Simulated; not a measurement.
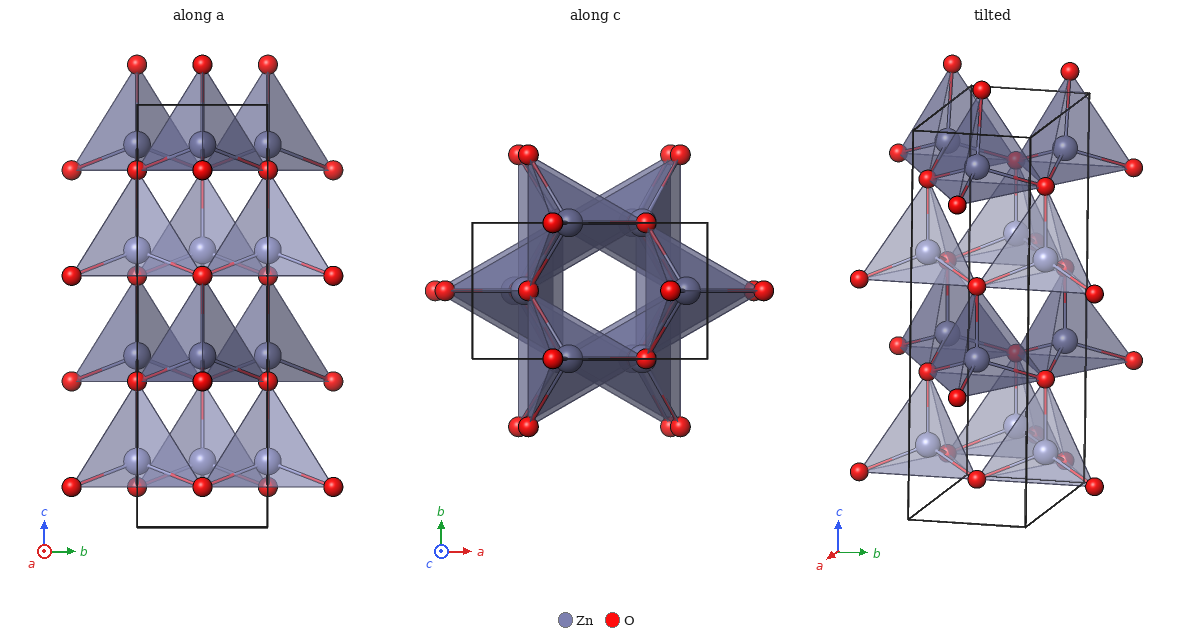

We look at a polyhedral model of the crystal along the a axis, along the c axis and slightly off an axis. The conventional unit cell is drawn as a box. Some neighbours outside the box are added.

Cell parameters: a = 5.68 Å, b = 3.28 Å, c = 10.60 Å, α = 90.00°, β = 92.56°, γ = 90.00°.

Connected in the drawing: O–Zn up to 2.44 Å (cut-off distances).

The composition is ZnO.

Q: Identify the Bravais lattice.

A: Base-centred monoclinic.

Q: State the space group and its number.

A: Cm (No. 8).

Q: How many neighbours does Zn have, and of what kind?

A: Four O in a distorted tetrahedral arrangement at about 2.0 to 2.1 Å.

Q: What extended units do the bonds make?

A: The bonds build a three-dimensional framework.

Q: How are the polyhedra built and linked?

A: The polyhedra are ZnO4 tetrahedra; they share corners.

The cell started as a measured structure from the Crystallography Open Database. The cell was then strained or its atoms displaced on purpose. It was the input of a calculation with the program.

Run time: a run of the PBE single point behind this (8 atoms in its input) took 14 s on 2 threads of Arm Neoverse V2, with a peak memory of 0.48 GiB. Command: `dft run input.yaml --threads 2 --pin off --max-ram 5120MiB --backend cpu --events-out ev --progress --plain --runs-dir out`. The host was shared, so the time is rough. The program was a development build.
